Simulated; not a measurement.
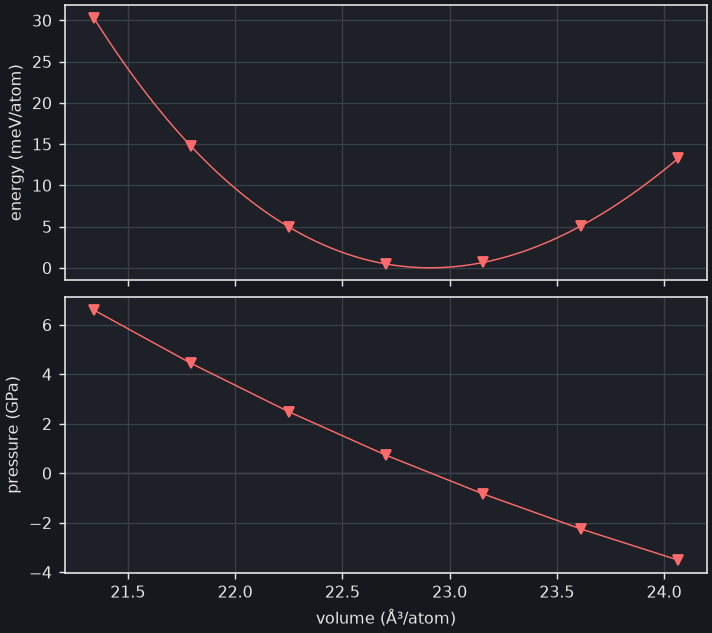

Plotted: energy and pressure against volume for YGe, space group Cmcm (No. 63).

Cell as given: a = 5.774 Å, b = 5.774 Å, c = 3.955 Å, α = 90.00°, β = 90.00°, γ = 136.46°; 4 atoms.

Method: plane-wave DFT, no spin polarisation; energies at scaled volumes of the given cell, shape and fractions fixed, counted from the fit's minimum, third-order Birch-Murnaghan fit. Level: PBE.

k mesh 7×7×7; occupations Fermi–Dirac; smearing width 0.05 eV; potentials built-in PAW; wave cutoff 420 eV; density cutoff 1680 eV.

Question: What equilibrium volume and bulk modulus follow from the curve?

Answer: A third-order Birch–Murnaghan fit gives V0 = 22.91 Å³/atom, B0 = 79.6 GPa and B′ = 4.4.

Question: Read off the course of the pressure.

Answer: It falls from 6.60 GPa at volume 21.34 Å³/atom to −3.51 GPa at 24.07 Å³/atom, and changes sign near 22.91 Å³/atom.

Note: shape and atomic fractions are frozen while scaling, which makes layered, chain and framework solids too stiff.

The computed values:

```json
{"volume (Å³/atom)": "21.34", "energy (meV/atom)": "30.33", "pressure (GPa)": "6.60"}
{"volume (Å³/atom)": "21.80", "energy (meV/atom)": "14.74", "pressure (GPa)": "4.44"}
{"volume (Å³/atom)": "22.25", "energy (meV/atom)": "4.98", "pressure (GPa)": "2.49"}
{"volume (Å³/atom)": "22.70", "energy (meV/atom)": "0.46", "pressure (GPa)": "0.73"}
{"volume (Å³/atom)": "23.16", "energy (meV/atom)": "0.65", "pressure (GPa)": "-0.84"}
{"volume (Å³/atom)": "23.61", "energy (meV/atom)": "5.07", "pressure (GPa)": "-2.25"}
{"volume (Å³/atom)": "24.07", "energy (meV/atom)": "13.27", "pressure (GPa)": "-3.51"}
```

Time and hardware: the PBE equation of state behind this (4 atoms in its input) needed 35 s (wall time) on 2 threads of Arm Neoverse V1. The host was shared, and the program was a development build.
